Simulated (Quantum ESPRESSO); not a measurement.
Run report: TaS₂, projected density-of-states run (part 1 of 2)

TaS₂ (P-3m1, 3 atoms in the cell), computed with Kohn-Sham DFT of a periodic cell, PBE, DFT+U, SPMS 1.0 PBE, spin-polarised (Quantum ESPRESSO 7.5).

The structure derives from an entry of the Crystallography Open Database.

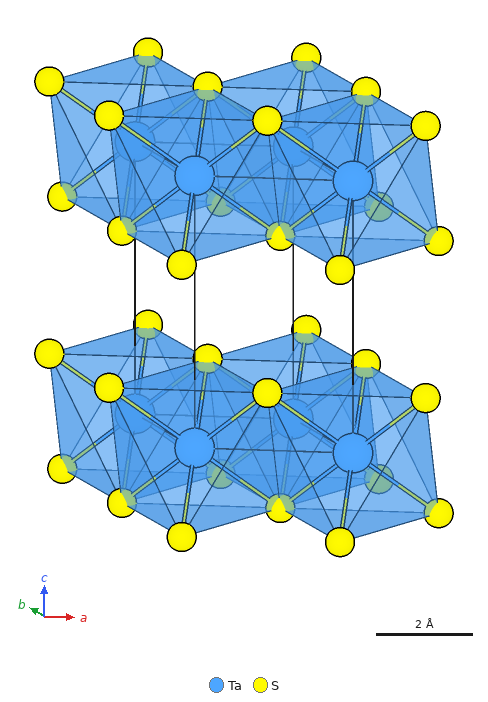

*The structure as given in the input (polyhedral view of the cell of the calculation, seen at an oblique angle; polyhedra are completed across the faces of the cell).*

**The input**
```
&CONTROL
  calculation = 'scf'
  prefix = 'pwscf'
  outdir = './tmp'
  pseudo_dir = './pseudo'
  tprnfor = .true.
  tstress = .true.
  disk_io = 'low'
/
&SYSTEM
  ibrav = 0
  nat = 3
  ntyp = 2
  ecutwfc = 52
  nbnd = 22
  occupations = 'smearing'
  smearing = 'gaussian'
  degauss = 0.00367493
  nspin = 2
  starting_magnetization(1) = 0.0769
  starting_magnetization(2) = 0
/
&ELECTRONS
  conv_thr = 1.2d-07
  electron_maxstep = 120
  mixing_beta = 0.3
  mixing_ndim = 12
/
ATOMIC_SPECIES
Ta   180.9479 73_Ta_13_2.2_2.6_pbe_n_v1.0.upf
S     32.0600 16_S_6_1.8_1.9_pbe_n_v1.0.upf
CELL_PARAMETERS angstrom
   3.3500014000    0.0000000000    0.0000000000
  -1.6750007000    2.9011863100    0.0000000000
   0.0000000000    0.0000000000    5.8599987400
ATOMIC_POSITIONS crystal
Ta     0.0000000000    0.0000000000    0.0000000000
S      0.3333333333    0.6666666667    0.2500000000
S      0.6666666667    0.3333333333    0.7500000000
K_POINTS automatic
3 3 2 0 0 0
HUBBARD {ortho-atomic}
U Ta-5d 4.0
```

**File nscf.in**
```
&CONTROL
  calculation = 'nscf'
  prefix = 'pwscf'
  outdir = './tmp'
  pseudo_dir = './pseudo'
  disk_io = 'low'
/
&SYSTEM
  ibrav = 0
  nat = 3
  ntyp = 2
  ecutwfc = 52
  nbnd = 22
  occupations = 'tetrahedra_opt'
  nspin = 2
  starting_magnetization(1) = 0.0769
  starting_magnetization(2) = 0
/
&ELECTRONS
  conv_thr = 1d-08
  electron_maxstep = 120
  mixing_beta = 0.3
  mixing_ndim = 12
/
ATOMIC_SPECIES
Ta   180.9479 73_Ta_13_2.2_2.6_pbe_n_v1.0.upf
S     32.0600 16_S_6_1.8_1.9_pbe_n_v1.0.upf
CELL_PARAMETERS angstrom
   3.3500014000    0.0000000000    0.0000000000
  -1.6750007000    2.9011863100    0.0000000000
   0.0000000000    0.0000000000    5.8599987400
ATOMIC_POSITIONS crystal
Ta     0.0000000000    0.0000000000    0.0000000000
S      0.3333333333    0.6666666667    0.2500000000
S      0.6666666667    0.3333333333    0.7500000000
K_POINTS automatic
5 5 3 0 0 0
HUBBARD {ortho-atomic}
U Ta-5d 4.0
```

**File projwfc.in**
```
&PROJWFC
  prefix = 'pwscf'
  outdir = './tmp'
  filpdos = 'p'
  Emin = -4
  Emax = 21
  DeltaE = 0.05
/
```

Launch command:
```bash
OMP_NUM_THREADS=1 pw.x -in pw.in > pw.out
OMP_NUM_THREADS=1 pw.x -in nscf.in > nscf.out
OMP_NUM_THREADS=1 projwfc.x -in projwfc.in > projwfc.out
```

**What the program printed**
```
This program is part of the open-source Quantum ESPRESSO suite
     for quantum simulation of materials; please cite
         "P. Giannozzi et al., J. Phys.:Condens. Matter 21 395502 (2009);
         "P. Giannozzi et al., J. Phys.:Condens. Matter 29 465901 (2017);
         "P. Giannozzi et al., J. Chem. Phys. 152 154105 (2020);
          URL
     in publications or presentations arising from this work. More details at

     Message from routine setup:
     using ibrav=0 with symmetry is DISCOURAGED, use correct ibrav instead

     G-vector sticks info
     --------------------
     sticks:   dense  smooth     PW     G-vecs:    dense   smooth      PW
     Sum         583     583    163                19509    19509    3189

     Using Slab Decomposition

     bravais-lattice index     =            0
     lattice parameter (alat)  =       6.3306  a.u.
     unit-cell volume          =     384.3392 (a.u.)^3
     number of atoms/cell      =            3
     number of atomic types    =            2
     number of electrons       =        25.00
     number of Kohn-Sham states=           22
     kinetic-energy cutoff     =      52.0000  Ry
     charge density cutoff     =     208.0000  Ry
     scf convergence threshold =      1.2E-07
     mixing beta               =       0.3000
     number of iterations used =           12  plain     mixing
     Exchange-correlation= PBE
                           (   1   4   3   4   0   0   0)
     Hubbard projectors: ortho-atomic
     Hubbard parameters of DFT+U (Dudarev formulation) in eV:
     U(Ta-5d) =  4.0000

     Internal variables: lda_plus_u =T, lda_plus_u_kind = 0

     Internal variables: orbital_resolved =F, hub_pot_fix =F, apply_U = F

     celldm(1)=   6.330585  celldm(2)=   0.000000  celldm(3)=   0.000000
     celldm(4)=   0.000000  celldm(5)=   0.000000  celldm(6)=   0.000000

     crystal axes: (cart. coord. in units of alat)
               a(1) = (   1.000000   0.000000   0.000000 )
               a(2) = (  -0.500000   0.866025   0.000000 )
               a(3) = (   0.000000   0.000000   1.749253 )

     reciprocal axes: (cart. coord. in units 2 pi/alat)
               b(1) = (  1.000000  0.577350 -0.000000 )
               b(2) = (  0.000000  1.154701  0.000000 )
               b(3) = (  0.000000 -0.000000  0.571673 )

     PseudoPot. # 1 for Ta read from file:
     73_Ta_13_2.2_2.6_pbe_n_v1.0.upf
     Pseudo is Norm-conserving + core correction, Zval = 13.0
     Generated using ONCVPSP code by D. R. Hamann
     Using radial grid of 1452 points,  8 beta functions with:
                l(1) =   0
                l(2) =   0
                l(3) =   1
                l(4) =   1
                l(5) =   2
                l(6) =   2
                l(7) =   3
                l(8) =   3

     PseudoPot. # 2 for S  read from file:
     16_S_6_1.8_1.9_pbe_n_v1.0.upf
     Pseudo is Norm-conserving + core correction, Zval =  6.0
     Generated using ONCVPSP code by D. R. Hamann
     Using radial grid of 1148 points,  6 beta functions with:
                l(1) =   0
                l(2) =   0
                l(3) =   1
                l(4) =   1
                l(5) =   2
                l(6) =   2

     atomic species   valence    mass     pseudopotential
     Ta               13.00   180.94790     Ta( 1.00)
     S                 6.00    32.06000     S ( 1.00)

     Starting magnetic structure
     atomic species   magnetization
     Ta              0.077
     S               0.000

     12 Sym. Ops., with inversion, found

   Cartesian axes

     site n.     atom                  positions (alat units)
         1        Ta     tau(   1) = (   0.0000000   0.0000000   0.0000000  )
         2        S      tau(   2) = (  -0.0000000   0.5773503   0.4373132  )
         3        S      tau(   3) = (   0.5000000   0.2886751   1.3119395  )

     number of k points=     6  Gaussian smearing, width (Ry)=  0.0037
                       cart. coord. in units 2pi/alat
        k(    1) = (   0.0000000   0.0000000   0.0000000), wk =   0.0555556
        k(    2) = (   0.0000000   0.0000000  -0.2858364), wk =   0.0555556
        k(    3) = (   0.0000000   0.3849002   0.0000000), wk =   0.3333333
        k(    4) = (   0.0000000   0.3849002  -0.2858364), wk =   0.3333333
        k(    5) = (   0.3333333   0.5773503   0.0000000), wk =   0.1111111
        k(    6) = (   0.3333333   0.5773503  -0.2858364), wk =   0.1111111

     Dense  grid:    19509 G-vectors     FFT dimensions: (  30,  30,  54)

     Generating pointlists ...
     new r_m :   0.2988 (alat units)  1.8914 (a.u.) for type    1
     new r_m :   0.2988 (alat units)  1.8914 (a.u.) for type    2

     Initial potential from superposition of free atoms

     starting charge      24.9990, renormalised to      25.0000

     STARTING HUBBARD OCCUPATIONS:

     =================== HUBBARD OCCUPATIONS ===================
     ------------------------ ATOM    1 ------------------------
     Tr[ns(  1)] (up, down, total) =   3.00000  0.00000  3.00000
     Atomic magnetic moment for atom   1 =   3.00000
     SPIN  1
     eigenvalues:
       0.600  0.600  0.600  0.600  0.600
     eigenvectors (columns):
       1.000  0.000  0.000  0.000  0.000
       0.000  1.000  0.000  0.000  0.000
       0.000  0.000  1.000  0.000  0.000
       0.000  0.000  0.000  1.000  0.000
       0.000  0.000  0.000  0.000  1.000
     occupation matrix ns (before diag.):
       0.600  0.000  0.000  0.000  0.000
       0.000  0.600  0.000  0.000  0.000
       0.000  0.000  0.600  0.000  0.000
       0.000  0.000  0.000  0.600  0.000
       0.000  0.000  0.000  0.000  0.600
     SPIN  2
     eigenvalues:
       0.000  0.000  0.000  0.000  0.000
     eigenvectors (columns):
       1.000  0.000  0.000  0.000  0.000
       0.000  1.000  0.000  0.000  0.000
       0.000  0.000  1.000  0.000  0.000
       0.000  0.000  0.000  1.000  0.000
       0.000  0.000  0.000  0.000  1.000
     occupation matrix ns (before diag.):
       0.000  0.000  0.000  0.000  0.000
       0.000  0.000  0.000  0.000  0.000
       0.000  0.000  0.000  0.000  0.000
       0.000  0.000  0.000  0.000  0.000
       0.000  0.000  0.000  0.000  0.000

     Number of occupied Hubbard levels =    3.0000

     Atomic wfc used for Hubbard projectors are orthogonalized

     Starting wfcs are   18 randomized atomic wfcs +    4 random wfcs

     Self-consistent Calculation

     iteration #  1     ecut=    52.00 Ry     beta= 0.30
     Davidson diagonalization with overlap
     ethr =  1.00E-02,  avg # of iterations =  7.6

     =================== HUBBARD OCCUPATIONS ===================
     ------------------------ ATOM    1 ------------------------
     Tr[ns(  1)] (up, down, total) =   2.27225  1.01560  3.28785
     Atomic magnetic moment for atom   1 =   1.25665
     SPIN  1
     eigenvalues:
       0.404  0.404  0.458  0.503  0.503
     eigenvectors (columns):
      -0.000  0.000 -1.000 -0.000 -0.000
       0.254  0.347 -0.000 -0.901  0.046
       0.347 -0.254 -0.000 -0.046 -0.901
       0.728 -0.533 -0.000  0.022  0.430
       0.533  0.728 -0.000  0.430 -0.022
     occupation matrix ns (before diag.):
       0.458  0.000  0.000  0.000  0.000
       0.000  0.485  0.000 -0.000 -0.038
       0.000  0.000  0.485 -0.038  0.000
       0.000 -0.000 -0.038  0.423 -0.000
       0.000 -0.038  0.000 -0.000  0.423
     SPIN  2
     eigenvalues:
       0.132  0.134  0.134  0.308  0.308
     eigenvectors (columns):
       1.000 -0.000  0.000 -0.000  0.000
       0.000  0.345 -0.499 -0.682 -0.408
       0.000  0.499  0.345 -0.408  0.682
      -0.000 -0.654 -0.452 -0.312  0.521
      -0.000 -0.452  0.654 -0.521 -0.312
     occupation matrix ns (before diag.):
       0.132  0.000  0.000  0.000  0.000
       0.000  0.244  0.000 -0.000  0.084
       0.000  0.000  0.244  0.084  0.000
       0.000 -0.000  0.084  0.198 -0.000
       0.000  0.084  0.000 -0.000  0.198

     Number of occupied Hubbard levels =    3.2879

     Threshold (ethr) on eigenvalues was too large:
     Diagonalizing with lowered threshold

     Davidson diagonalization with overlap
     ethr =  8.11E-04,  avg # of iterations =  1.2

     total energy              =    -174.89807145 Ry
     estimated scf accuracy    <       0.20768298 Ry

     total magnetization       =     1.00 Bohr mag/cell
     absolute magnetization    =     1.37 Bohr mag/cell

     iteration #  2     ecut=    52.00 Ry     beta= 0.30
     Davidson diagonalization with overlap
     ethr =  8.31E-04,  avg # of iterations =  1.6

     total energy              =    -174.92449452 Ry
     estimated scf accuracy    <       0.04445831 Ry

     total magnetization       =     0.89 Bohr mag/cell
     absolute magnetization    =     1.10 Bohr mag/cell

     iteration #  3     ecut=    52.00 Ry     beta= 0.30
     Davidson diagonalization with overlap
     ethr =  1.78E-04,  avg # of iterations =  3.0

     total energy              =    -174.93011795 Ry
     estimated scf accuracy    <       0.01078239 Ry

     total magnetization       =     0.89 Bohr mag/cell
     absolute magnetization    =     1.11 Bohr mag/cell

     iteration #  4     ecut=    52.00 Ry     beta= 0.30
     Davidson diagonalization with overlap
     ethr =  4.31E-05,  avg # of iterations =  3.1

     total energy              =    -174.93289373 Ry
     estimated scf accuracy    <       0.00317019 Ry

     total magnetization       =     0.89 Bohr mag/cell
     absolute magnetization    =     1.12 Bohr mag/cell

     iteration #  5     ecut=    52.00 Ry     beta= 0.30
     Davidson diagonalization with overlap
     ethr =  1.27E-05,  avg # of iterations =  2.8

     total energy              =    -174.93334541 Ry
     estimated scf accuracy    <       0.00021728 Ry

     total magnetization       =     0.89 Bohr mag/cell
     absolute magnetization    =     1.13 Bohr mag/cell

     iteration #  6     ecut=    52.00 Ry     beta= 0.30
     Davidson diagonalization with overlap
     ethr =  8.69E-07,  avg # of iterations =  4.8
```

Timing: the Quantum ESPRESSO run behind this (3 atoms in its input) took 29 s on one thread of Arm Neoverse V1. The host was shared with other jobs.
